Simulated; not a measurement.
System: Zr2CN.

Space group R-3m. The cell comes from a database of computed structures, not from a measurement.

```
Zr C N
1.0
     3.28997    0.00000    0.00000
    -1.64498    2.84919    0.00000
     0.00000    0.00000   16.11785
Zr C N
6 3 3
Cartesian
  0.0000 0.0000 12.0734
  1.6450 0.9497 1.3281
  0.0000 1.8995 6.7007
  1.6450 0.9497 9.4172
  0.0000 1.8995 14.7897
  0.0000 0.0000 4.0445
  1.6450 0.9497 5.3726
  0.0000 1.8995 10.7453
  0.0000 0.0000 0.0000
  1.6450 0.9497 13.4315
  0.0000 0.0000 8.0589
  0.0000 1.8995 2.6864
```

Computed with an electronic-structure code, DFT PBE, scalar-relativistic, plane waves, PAW.

Which states lie at the band edges, or at the Fermi level if it is a metal?

The calculation finds no gap at the Fermi level (semilocal functionals can close small gaps).
The states at the Fermi level: Zr 4d (70 %), N 2p (15 %) and C 2p (10 %) by Löwdin projection on a minimal orbital set; in space Zr about 55 %, C about 25 % and N about 20 %.

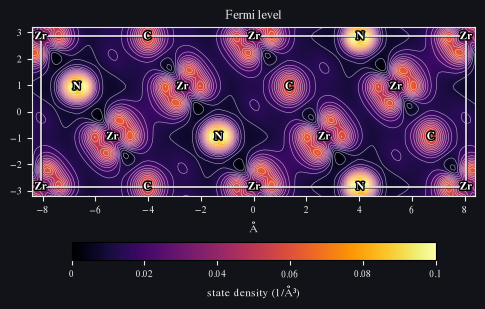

Computed densities of these states (window −0.25 to +0.25 eV about the Fermi level) on the (110) plane of the conventional cell.

Core electrons are frozen (PAW), so the fields are smoothed inside the atomic spheres.

The run took 37 s on 1 thread of Arm Neoverse N1, on a shared host, peak memory 0.59 GiB.
